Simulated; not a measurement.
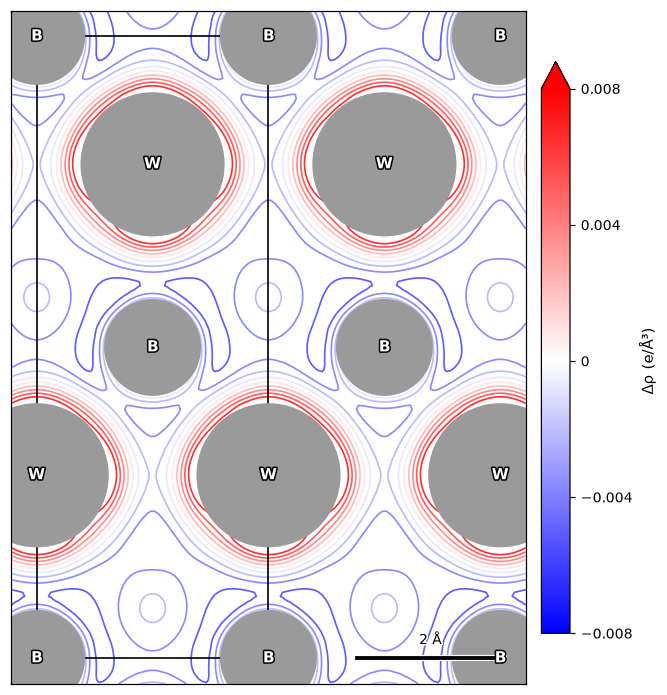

BW: difference of two self-consistent densities at the same geometry, ρ(LDA) − ρ(PBE), on the (001) plane of the conventional cell. Grey discs cover the cores, where the PAW densities can't be compared. Cores are masked to 0.7 Å (B) and 1.0 Å (W).

Space group Cmcm. Spin-orbit coupling, left out here, splits and shifts the levels of such heavy elements, by tenths of an eV up to several eV. The cell comes from a database of computed structures, not from a measurement.

Both runs: unnamed code, scalar-relativistic, plane waves and PAW, same cutoff, k-points and PAW files (made with PBE).

### How does the change of level move the electrons?

Against PBE, and outside the masked cores, the largest gain lies at the edge of the masked core of W, and the largest loss, 0.006 e/Å³, lies 0.9 Å from a boron nucleus. Bader charges are B −0.76 and W +0.76 e with PBE and B −0.68 and W +0.68 e with LDA. Among metals such charges hang on how the charge between the atoms is shared out. At this volume the pressure is 4 GPa with PBE and −10 GPa with LDA.

Run times: 98 s (LDA) and 100 s (base cell), on 1 thread of Arm Neoverse N1, on a shared host.
